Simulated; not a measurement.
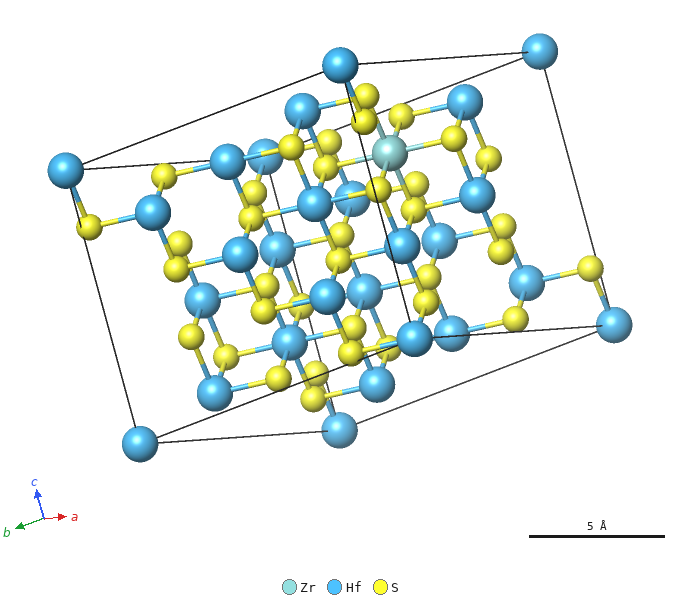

*The input geometry (ball-and-stick view of the cell of the calculation, seen at an oblique angle). An atom can appear more than once, as a periodic image.*

Near neighbours in the periodic cell (some may lie outside the picture): Zr has 6 S at 2.56 Å; Hf has 6 S at 2.54 Å; S has 3 Hf at 2.54 Å; S has 2 Hf at 2.54 Å and 1 Zr at 2.56 Å.

## Geometry relaxation of Hf$_{15}$ZrS$_{32}$ (charge +1) (part 1 of 4)

Hf$_{15}$ZrS$_{32}$ (defect cell, 48 atoms in the cell, total charge +1), computed with DFT PBE+D3(BJ), scalar-relativistic, plane waves, PAW, spin-polarised.

The structure derives from a Materials Project entry. It belongs to a series of runs on one base structure; here: Zr on a Hf site (a), charge +1, atoms relaxed at the host's cell.

## Log
```
Engine: dft, aarch64-unknown-linux-gnu
Pseudopotentials: kind: paw
Pseudopotential: Zr, paw, valence charge 12, recommended cutoff 420 eV (normal), Zr.paw
Pseudopotential: Hf, paw, valence charge 26, recommended cutoff 420 eV (normal), Hf.paw
Pseudopotential: S, paw, valence charge 6, recommended cutoff 420 eV (normal), S.paw
Functional definition: PBE
  parameter kappa = 0.804
  parameter beta = 0.06672455060314922
  exchange = pbe_x(kappa = kappa, mu = beta*pi^2/3)
  correlation = pbe_c(beta = beta)
Crystal: 48 atoms, lattice volume = 1039.619 Å³
Basis set: ecut = 420 eV, 20319 PW (Γ), exchange–correlation on 150×150×150 points (8 copies of the dense FFT grid, shifted against one another)
Bands: 357, of which v1, the nominal top of the filled ones, is band 297 counted from 1 (296 counted from 0)
Symmetry: 4 space group operations
Space group: C2/m (ITA 12), of the structure as read, at distance tolerance 1.0e-4 Å
Magnetic group: BNS 12.58 (UNI 65), of the structure as read, at distance tolerance 1.0e-4 Å
k-points: 4 of 8
Non-local potential: Zr, projectors of the file, l = 0: 3, l = 1: 2, l = 2: 2, l = 3: 2
Non-local potential: Hf, projectors of the file, l = 0: 3, l = 1: 2, l = 2: 2, l = 3: 3
Non-local potential: S, projectors of the file, l = 0: 2, l = 1: 2, l = 2: 2
PAW form: soft (Blöchl's): semilocal exchange-correlation on the pseudo side does not see the compensation charge
PAW one-centre angular grid: Zr, 590 points (default); XC on 64 Gauss nodes
PAW one-centre angular grid: Hf, 590 points (default); XC on 64 Gauss nodes
PAW one-centre angular grid: S, 110 points (default); XC on 64 Gauss nodes
Initial density: superposition of atomic densities (chi_scale 0.1, normalization cell, long waves kept (reshape's long-wave potential 0.11 eV rms))
Starting moments: Σ|m| = 1.001 μB on 7 of 48 sites
Initial wavefunctions: pseudopotential atomic-orbital guess
Functional: x = pbe(κ = 0.804, μ = 0.2195149727645171), c = pbe(β = 0.06672455060314922)
SCF iter   1: F=—  HF=-269004.390184 eV  |F-HF|=—  |Δ(HF+E_count)|=         —  Δρ=3.51e-2 (↑3.51e-2 ↓3.49e-2)  dr2=1.73e2  dr2_m=1.51e-2  M=0.000 μB ∫|m|=0.424 μB  β_m=0.30  ethr=3.10e-3  ⟨swp⟩=5.8  Hψ=9650  notcnv=0  defer=78
Mixer restart at iter 1: flushing history
preconditioner: auto → Resta (q_TF=auto, 2.485 Å⁻¹)  ε∞=5.2  [insulator: Δε(μ)=0.205 eV  Ē_g=12.054 eV  σ=0.010 eV  W_gap=1.00  n_scr=280 (ndim 8)  ℏωp=24.8 eV  f_vac=0.014  D(μ)=0.00/eV (n_scr^D=0)  ε∞_Penn≈5.2]
spin=Collinear: Resta preconditioning applied to the charge; magnetization (m = ρ↑ − ρ↓) channel mixes plain (no charge-response kernel on spin).
SCF iter   2: F=—  HF=-268978.020892 eV  |F-HF|=—  |Δ(HF+E_count)|=    2.64e1  Δρ=1.85e-2 (↑1.85e-2 ↓1.85e-2)  dr2=4.31e1  dr2_m=9.52e-3  M=0.000 μB ∫|m|=0.282 μB  β_m=0.42  ethr=3.10e-3  ⟨swp⟩=4.0  Hψ=5976  notcnv=0  defer=424
SCF iter   3: F=—  HF=-268969.415118 eV  |F-HF|=—  |Δ(HF+E_count)|=    8.61e0  Δρ=7.66e-3 (↑7.48e-3 ↓7.66e-3)  dr2=4.18e0  dr2_m=2.52e-3  M=0.000 μB ∫|m|=0.124 μB  β_m=0.49  ethr=3.10e-3  ⟨swp⟩=3.0  Hψ=3726  notcnv=0  defer=424
SCF iter   4: F=—  HF=-268970.189946 eV  |F-HF|=—  |Δ(HF+E_count)|=   7.75e-1  Δρ=3.83e-3 (↑3.68e-3 ↓3.83e-3)  dr2=7.38e-1  dr2_m=3.95e-4  M=0.000 μB ∫|m|=0.051 μB  β_m=0.60  ethr=7.04e-4  ⟨swp⟩=2.0  Hψ=5712  notcnv=0  defer=432
SCF iter   5: F=—  HF=-268970.568613 eV  |F-HF|=—  |Δ(HF+E_count)|=   3.79e-1  Δρ=1.31e-3 (↑1.28e-3 ↓1.31e-3)  dr2=9.94e-2  dr2_m=2.05e-5  M=0.000 μB ∫|m|=0.017 μB  β_m=0.68  ethr=1.24e-4  ⟨swp⟩=2.9  Hψ=4794  notcnv=0  defer=432
SCF iter   6: F=—  HF=-268970.560613 eV  |F-HF|=—  |Δ(HF+E_count)|=         —  Δρ=4.63e-4 (↑4.63e-4 ↓4.59e-4)  dr2=1.21e-2  dr2_m=1.15e-6  M=0.000 μB ∫|m|=0.004 μB  β_m=0.68  ethr=1.68e-5  ⟨swp⟩=3.0  Hψ=5210  notcnv=0  defer=432
SCF iter   7: F=—  HF=-268970.584065 eV  |F-HF|=—  |Δ(HF+E_count)|=   2.35e-2  Δρ=2.35e-4 (↑2.35e-4 ↓2.33e-4)  dr2=3.36e-3  dr2_m=2.93e-7  M=0.000 μB ∫|m|=0.002 μB  β_m=0.83  ethr=2.05e-6  ⟨swp⟩=2.0  Hψ=5274  notcnv=0  defer=432
SCF iter   8: F=—  HF=-268970.590967 eV  |F-HF|=—  |Δ(HF+E_count)|=   6.90e-3  Δρ=1.36e-4 (↑1.36e-4 ↓1.36e-4)  dr2=1.18e-3  dr2_m=2.41e-8  M=0.000 μB ∫|m|=0.001 μB  β_m=0.69  ethr=5.66e-7  ⟨swp⟩=2.0  Hψ=5270  notcnv=0  defer=432
SCF iter   9: F=—  HF=-268970.590810 eV  |F-HF|=—  |Δ(HF+E_count)|=   1.57e-4  Δρ=5.26e-5 (↑5.26e-5 ↓5.23e-5)  dr2=1.11e-4  dr2_m=3.64e-9  M=0.000 μB ∫|m|=0.000 μB  β_m=0.82  ethr=1.99e-7  ⟨swp⟩=2.0  Hψ=5228  notcnv=0  defer=432
SCF iter  10: F=—  HF=-268970.591089 eV  |F-HF|=—  |Δ(HF+E_count)|=   2.79e-4  Δρ=1.44e-5 (↑1.44e-5 ↓1.43e-5)  dr2=1.22e-5  dr2_m=2.06e-9  M=0.000 μB ∫|m|=0.000 μB  β_m=0.91  ethr=1.87e-8  ⟨swp⟩=2.0  Hψ=5228  notcnv=0  defer=432
SCF iter  11: F=-268970.591115 eV  HF=-268970.591114 eV  |F-HF|=6.78e-7  |Δ(HF+E_count)|=   2.58e-5  Δρ=3.88e-6 (↑3.88e-6 ↓3.84e-6)  dr2=1.22e-6  dr2_m=7.29e-11  M=0.000 μB ∫|m|=0.000 μB  ethr=2.06e-9  ⟨swp⟩=14.8  Hψ=26443  notcnv=0
WARN: the starting moments were not kept: the SCF closed with an absolute magnetisation of 3.7e-5 μB, where they sum to 1.001 μB in size (7 sites). That is at most 0.1 of that sum. Measured as dr2_m measures the in/out step, that magnetisation stands 1.7e-11 eV from none, at or under the dr2_threshold of 1.6e-5 eV: it is no larger than a step whose dr2_m would equal this threshold. The system may hold no moment; this SCF shows only that its start led to no more than that. To try another start: raise the starting moments (crystal.atoms[].spin, magnetization.per_species, magnetization.initial_magnetization, or on a non-collinear deck that types none of these the spinor_matrix: blocks that start its atoms; where the total moment is fixed, keep their sum and leave initial_magnetization as it is; typed ones take the place of any that the run laid by itself, positive ones on a crystal's lanthanoids without a Hubbard term where scf.initial_density.shell_occupations: [] is typed) or, if the notice of its spin-set hold's release reads "site moments contracting" or "site moments show no strong build", lengthen the hold (scf.mixing.spin_hold: { on: { confirm: 4 } }). Each may lead to a state that holds a moment. A second SCF, from the converged charge density, with the starting moments and any scf.initial_density.shell_occupations laid on it anew, would have followed, and was not run: the deck does not ask for one (magnetization.retry_lost_moments is false, the default). To let it run, set magnetization.retry_lost_moments: true and run the deck again, where that key's refused combinations let it; where memory then withholds it, that run's warning says so.
SCF 1 converged in 11 iterations: F = -268970.591115 eV  dr2 = 1.22e-6
  greatest PAW one-centre occupation: 0.999 electrons in one spin orbital (limit 2), on the Hf atom at site 12 (counted from 0), in its partial waves of l = 0
relax step   1: F+E_penalty+E_count = -268970.59111512 eV  Δ(F+E_penalty+E_count) = +0.000e0 eV  max|allowed force component| = 2.952e-2 eV/Å  Δτ_max = 0.0000 Å  (11 SCF iters, dr2 threshold 1.56e-5 eV, accepted)
Initial density: handed on by an earlier stage of this run
Starting moments: Σ|m| = 1.001 μB on 7 of 48 sites; this step starts from the density that it was given
Initial wavefunctions: those handed on with the density
iter 1 solved again at ethr=6.83e-8 eV; its pass at ethr=3.10e-3 eV (dr2=4.05e-4 eV) is discarded
SCF iter   1: F=—  HF=-268970.589430 eV  |F-HF|=—  |Δ(HF+E_count)|=         —  Δρ=1.03e-4 (↑1.03e-4 ↓1.03e-4)  dr2=4.18e-4  dr2_m=4.57e-7  M=0.000 μB ∫|m|=0.001 μB  β_m=0.65  ethr=6.83e-8  ⟨swp⟩=2.0  Hψ=7456  notcnv=0  defer=432
preconditioner: auto → Resta (q_TF=auto, 2.485 Å⁻¹)  ε∞=5.7  [insulator: Δε(μ)=0.183 eV  Ē_g=11.439 eV  σ=0.010 eV  W_gap=1.00  n_scr=280 (ndim 8)  ℏωp=24.8 eV  f_vac=0.040  D(μ)=0.00/eV (n_scr^D=0)  ε∞_Penn≈5.7]
spin=Collinear: Resta preconditioning applied to the charge; magnetization (m = ρ↑ − ρ↓) channel mixes plain (no charge-response kernel on spin).
SCF iter   2: F=—  HF=-268970.590666 eV  |F-HF|=—  |Δ(HF+E_count)|=   1.24e-3  Δρ=4.47e-5 (↑4.47e-5 ↓4.46e-5)  dr2=9.20e-5  dr2_m=9.67e-8  M=0.000 μB ∫|m|=0.001 μB  β_m=0.65  ethr=6.83e-8  ⟨swp⟩=2.6  Hψ=4583  notcnv=0  defer=432
SCF iter   3: F=—  HF=-268970.590707 eV  |F-HF|=—  |Δ(HF+E_count)|=   4.10e-5  Δρ=1.65e-5 (↑1.65e-5 ↓1.64e-5)  dr2=2.06e-5  dr2_m=6.20e-9  M=0.000 μB ∫|m|=0.000 μB  β_m=0.68  ethr=1.55e-8  ⟨swp⟩=2.0  Hψ=4724  notcnv=0  defer=432
SCF iter   4: F=—  HF=-268970.590704 eV  |F-HF|=—  |Δ(HF+E_count)|=   3.16e-6  Δρ=7.98e-6 (↑7.98e-6 ↓7.96e-6)  dr2=4.80e-6  dr2_m=4.03e-10  M=0.000 μB ∫|m|=0.000 μB  β_m=0.63  ethr=3.48e-9  ⟨swp⟩=2.0  Hψ=5168  notcnv=0  defer=432
SCF iter   5: F=—  HF=-268970.590703 eV  |F-HF|=—  |Δ(HF+E_count)|=   1.55e-6  Δρ=3.36e-6 (↑3.33e-6 ↓3.36e-6)  dr2=6.03e-7  dr2_m=7.94e-11  M=0.000 μB ∫|m|=0.000 μB  β_m=0.82  ethr=8.10e-10  ⟨swp⟩=2.0  Hψ=4858  notcnv=0  defer=432
SCF iter   6: F=—  HF=-268970.590704 eV  |F-HF|=—  |Δ(HF+E_count)|=   1.21e-6  Δρ=1.48e-6 (↑1.48e-6 ↓1.48e-6)  dr2=2.27e-7  dr2_m=4.27e-12  M=0.000 μB ∫|m|=0.000 μB  β_m=0.91  ethr=1.02e-10  ⟨swp⟩=2.0  Hψ=5108  notcnv=0  defer=432
SCF iter   7: F=—  HF=-268970.590704 eV  |F-HF|=—  |Δ(HF+E_count)|=   1.26e-7  Δρ=5.34e-7 (↑5.34e-7 ↓5.34e-7)  dr2=2.54e-8  dr2_m=2.71e-13  M=0.000 μB ∫|m|=0.000 μB  β_m=0.89  ethr=3.83e-11  ⟨swp⟩=2.0  Hψ=5108  notcnv=0  defer=432
SCF iter   8: F=-268970.590704 eV  HF=-268970.590704 eV  |F-HF|=2.40e-8  |Δ(HF+E_count)|=   1.48e-8  Δρ=4.11e-7 (↑4.11e-7 ↓4.09e-7)  dr2=2.53e-8  dr2_m=5.68e-14  M=0.000 μB ∫|m|=0.000 μB  ethr=4.28e-12  ⟨swp⟩=10.0  Hψ=19705  notcnv=0
the starting moments were not kept: the SCF closed with an absolute magnetisation of 5.2e-7 μB, where they sum to 1.001 μB in size (7 sites). That is at most 0.1 of that sum. Measured as dr2_m measures the in/out step, that magnetisation stands 5.2e-15 eV from none, at or under the dr2_threshold of 1.0e-7 eV: it is no larger than a step whose dr2_m would equal this threshold.
SCF 2 converged in 8 iterations: F = -268970.590704 eV  dr2 = 2.53e-8
relax step   2: F+E_penalty+E_count = -268970.59070386 eV  Δ(F+E_penalty+E_count) = +4.113e-4 eV  max|allowed force component| = 3.527e-2 eV/Å  Δτ_max = 0.0058 Å  (8 SCF iters, rejected (line search))
SCF iter   1: F=—  HF=-268970.590730 eV  |F-HF|=—  |Δ(HF+E_count)|=         —  Δρ=6.52e-5 (↑6.50e-5 ↓6.52e-5)  dr2=1.58e-4  dr2_m=1.29e-7  M=0.000 μB ∫|m|=0.001 μB  β_m=0.65  ethr=2.23e-7  ⟨swp⟩=3.0  Hψ=6386  notcnv=0  defer=432
preconditioner: auto → Resta (q_TF=auto, 2.485 Å⁻¹)  ε∞=5.7  [insulator: Δε(μ)=0.182 eV  Ē_g=11.442 eV  σ=0.010 eV  W_gap=1.00  n_scr=280 (ndim 8)  ℏωp=24.8 eV  f_vac=0.041  D(μ)=0.00/eV (n_scr^D=0)  ε∞_Penn≈5.7]
spin=Collinear: Resta preconditioning applied to the charge; magnetization (m = ρ↑ − ρ↓) channel mixes plain (no charge-response kernel on spin).
SCF iter   2: F=—  HF=-268970.591943 eV  |F-HF|=—  |Δ(HF+E_count)|=   1.21e-3  Δρ=2.70e-5 (↑2.70e-5 ↓2.70e-5)  dr2=3.04e-5  dr2_m=2.74e-8  M=0.000 μB ∫|m|=0.000 μB  β_m=0.65  ethr=2.67e-8  ⟨swp⟩=2.8  Hψ=5546  notcnv=0  defer=432
SCF iter   3: F=—  HF=-268970.591954 eV  |F-HF|=—  |Δ(HF+E_count)|=   1.09e-5  Δρ=8.98e-6 (↑8.98e-6 ↓8.95e-6)  dr2=6.10e-6  dr2_m=1.84e-9  M=0.000 μB ∫|m|=0.000 μB  β_m=0.73  ethr=5.12e-9  ⟨swp⟩=2.0  Hψ=4724  notcnv=0  defer=432
SCF iter   4: F=—  HF=-268970.591954 eV  |F-HF|=—  |Δ(HF+E_count)|=   5.01e-7  Δρ=4.41e-6 (↑4.41e-6 ↓4.40e-6)  dr2=1.21e-6  dr2_m=7.28e-11  M=0.000 μB ∫|m|=0.000 μB  β_m=0.63  ethr=1.03e-9  ⟨swp⟩=2.0  Hψ=5164  notcnv=0  defer=432
SCF iter   5: F=—  HF=-268970.591953 eV  |F-HF|=—  |Δ(HF+E_count)|=   7.67e-7  Δρ=2.02e-6 (↑2.00e-6 ↓2.02e-6)  dr2=1.87e-7  dr2_m=3.93e-11  M=0.000 μB ∫|m|=0.000 μB  β_m=0.80  ethr=2.05e-10  ⟨swp⟩=2.0  Hψ=5162  notcnv=0  defer=432
SCF iter   6: F=—  HF=-268970.591953 eV  |F-HF|=—  |Δ(HF+E_count)|=   4.46e-7  Δρ=7.97e-7 (↑7.95e-7 ↓7.97e-7)  dr2=6.62e-8  dr2_m=7.15e-13  M=0.000 μB ∫|m|=0.000 μB  β_m=0.90  ethr=3.15e-11  ⟨swp⟩=2.0  Hψ=5108  notcnv=0  defer=432
SCF iter   7: F=-268970.591953 eV  HF=-268970.591953 eV  |F-HF|=1.57e-9  |Δ(HF+E_count)|=   3.10e-8  Δρ=2.74e-7 (↑2.74e-7 ↓2.74e-7)  dr2=5.96e-9  dr2_m=4.44e-14  M=0.000 μB ∫|m|=0.000 μB  ethr=1.12e-11  ⟨swp⟩=9.0  Hψ=19850  notcnv=0
the starting moments were not kept: the SCF closed with an absolute magnetisation of 3.3e-7 μB, where they sum to 1.001 μB in size (7 sites). That is at most 0.1 of that sum. Measured as dr2_m measures the in/out step, that magnetisation stands 2.5e-15 eV from none, at or under the dr2_threshold of 1.0e-7 eV: it is no larger than a step whose dr2_m would equal this threshold.
SCF 3 converged in 7 iterations: F = -268970.591953 eV  dr2 = 5.96e-9
relax step   3: F+E_penalty+E_count = -268970.59195346 eV  Δ(F+E_penalty+E_count) = -8.383e-4 eV  max|allowed force component| = 1.981e-3 eV/Å  Δτ_max = 0.0024 Å  (7 SCF iters, accepted)
```

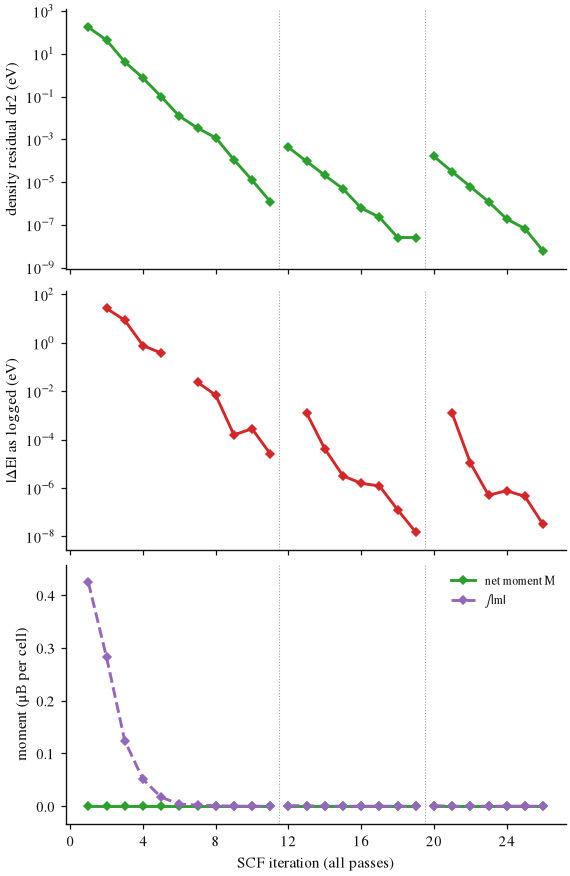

*Convergence of the self-consistent field: density residual dr2, size of the energy change and magnetic moment against the SCF iteration. The dotted lines part the SCF passes of the relaxation: geometry steps, rejected trials and re-solves on a re-selected basis.*

The passes take 11, 8 and 7 iterations. The net moment stays at 0.0 μB per cell, and ∫|m| falls to zero.

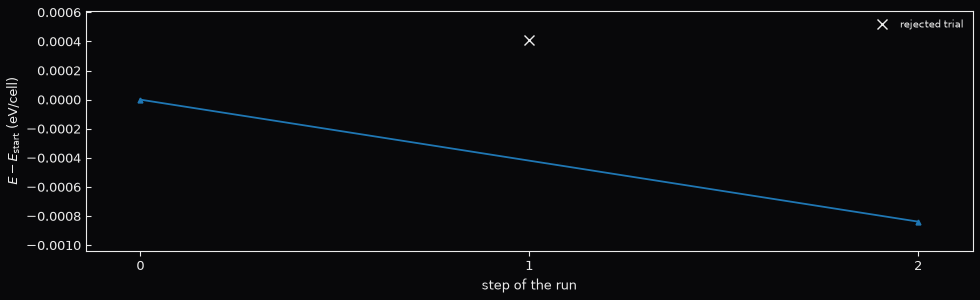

*Progress of the relaxation, step by step (the first geometry is step 0 here and step 1 in the log).*

The atoms keep their places (all moves are under 0.005 Å). The cell stays as it was. After 2 geometry steps the energy has fallen by 0.8 meV per cell of the calculation. The largest force component goes from 0.03 to 0.002 eV/Å. The line search rejected the trial step at point 1 (counted from 0) and went back.

```
SCF converged after 7 iterations
Magnetization: 0.0000 μB (296.5000 up, 296.5000 down)
Absolute magnetization: 0.0000 μB (∫|ρ↑−ρ↓|, with the PAW one-centre terms)
Spin contamination: 0.0000 ħ² per cell (⟨S²⟩ above its minimum at these occupations)
```

Cost: the PBE+D3(BJ) relaxation behind this (48 atoms in its input) took 6.5 min of wall time on 4 threads of Arm Neoverse V2, with a peak memory of 6.9 GiB. Command: `dft run input.yaml --threads 4 --pin off --max-ram 10240MiB --backend cpu --events-out ev --progress --plain --runs-dir out`. The machine was shared, so the time is rough. The program was a development build.
